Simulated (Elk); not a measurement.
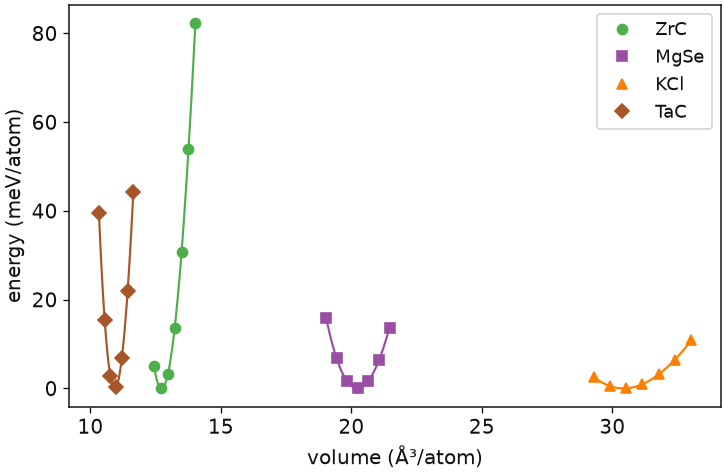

Figure. Energy against volume, with one curve for each compound, for KCl, MgSe, TaC and ZrC (all in space group Fm-3m (No. 225)).

Settings that differ: ZrC: k mesh 10×10×10; MgSe: k mesh 8×8×8; KCl: k mesh 7×7×7; TaC: k mesh 10×10×10.

The fitted equilibrium volumes, smallest first, are TaC 10.932, ZrC 12.726, MgSe 20.230, KCl 30.424 Å³/atom. The fitted bulk moduli, smallest first, are KCl 18.4, MgSe 64.8, ZrC 235.9, TaC 341.3 GPa.

Calculation (Elk 11.2.3 (patched build)): all-electron LAPW DFT, no spin polarisation; energies at scaled volumes of the given cell, shape and fractions fixed, counted from the fit's minimum, third-order Birch-Murnaghan fit. Level: PBEsol.

occupations Fermi–Dirac; smearing width 0.05 eV; potentials APW+lo converged.

Input of one of the runs behind the figure:
```
tasks
  0

xctype
  22

rgkmax
  10.0

gmaxvr
  20.0

lmaxapw
  10

lmaxo
  8

nrmtscf
  1.5

nxlo
  2

lorbcnd
  .true.

nempty
  8

epspot
  1e-06

epsengy
  1e-05

maxscl
  120

stype
  3

swidth
  0.001837466

tforce
  .true.

sppath
  './'

avec
  0.00000000000 5.94596655935 5.94596655935
  5.94596655935 0.00000000000 5.94596655935
  5.94596655935 5.94596655935 0.00000000000

atoms
  2
  'K.in'
  1
  0.0000000000 0.0000000000 0.0000000000   0.000 0.000 0.000
  'Cl.in'
  1
  0.5000000000 0.5000000000 0.5000000000   0.000 0.000 0.000

ngridk
  7 7 7
```

Run as:
```bash
OMP_NUM_THREADS=2 elk
```

Timing: 4 timed runs behind this (PBEsol equation of state; inputs of 2 atoms) took 4.2 to 5.8 min of wall time each, on 2 threads of Arm Neoverse V1 or Arm Neoverse V2. The hosts were shared, so the times are rough.
